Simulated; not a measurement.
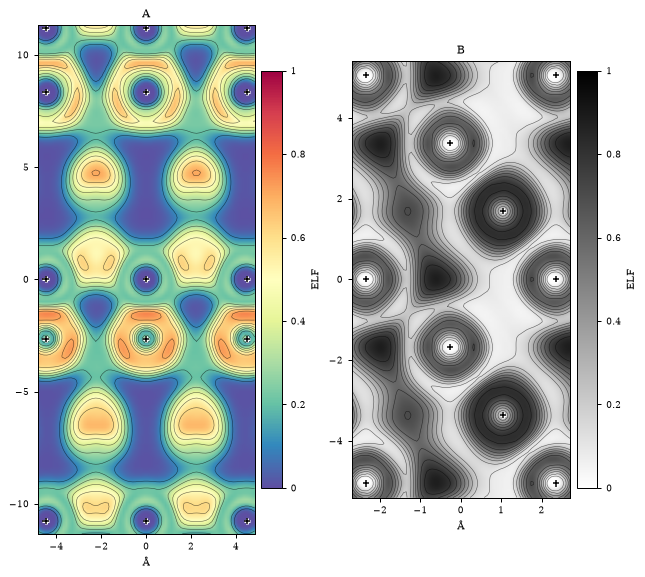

The electron localisation function of 2 systems, each on a plane through atoms (crosses mark nuclei in the plane).

Method: DFT r2SCAN, scalar-relativistic, plane waves, PAW.

System 1: Ti$_{2}$O, the (110) plane of the conventional cell. Space group P-3m1; not relaxed (largest force 1.0 eV/Å); computed pressure about 9 GPa in this cell; computed without spin polarisation.

```
Ti O
1.0
     2.91940    0.00000    0.00000
    -1.45970    2.52827    0.00000
     0.00000    0.00000    4.71300
Ti O
2 1
Direct
  0.66667 0.33333 0.27874
  0.33333 0.66667 0.72126
  0.00000 0.00000 0.00000
```

System 2: In$_{2}$SbAs, the (010) plane of the conventional cell. Space group R3m; a cell that goes back to a database of computed crystals (as listed there, or changed since), not necessarily the ambient phase.

```
In Sb As
1.0
     4.47986    0.00000    0.00000
    -2.23993    3.87967    0.00000
     0.00000    0.00000   21.97536
In Sb As
6 3 3
Cartesian
  2.2400 1.2932 7.2176
  0.0000 2.5865 14.5426
  0.0000 0.0000 21.8679
  0.0000 2.5865 3.7642
  0.0000 0.0000 11.0894
  2.2400 1.2932 18.4145
  0.0000 2.5865 0.9282
  0.0000 0.0000 8.2535
  2.2400 1.2932 15.5785
  2.2400 1.2932 4.5713
  0.0000 2.5865 11.8966
  0.0000 0.0000 19.2216
```

Match each panel to its system.

Panel A is system 2, In$_{2}$SbAs: the plane holds In, Sb and As. In–As (2.65 Å): the ELF peaks at about 0.75 between the atoms. Panel B is system 1, Ti$_{2}$O: the plane holds Ti and O. Ti–O (2.14 Å): the ELF peaks at about 0.80 in the valence shell of O, 0.6 Å from its nucleus, and is about 0.10 at the midpoint; no localised pair shows between them.

One of the runs behind this, the r2SCAN single point (3 atoms in its input), needed 4.6 min of wall time on one thread of Intel Xeon at 2.5 GHz (Skylake/Cascade Lake), with a peak memory of 1.2 GiB. Command: `dft run input.yaml --threads 1 --pin off --max-ram 2560MiB --backend cpu --events-out ev --progress --plain --runs-dir out`. The host was shared, so the time is rough. The program was a development build.
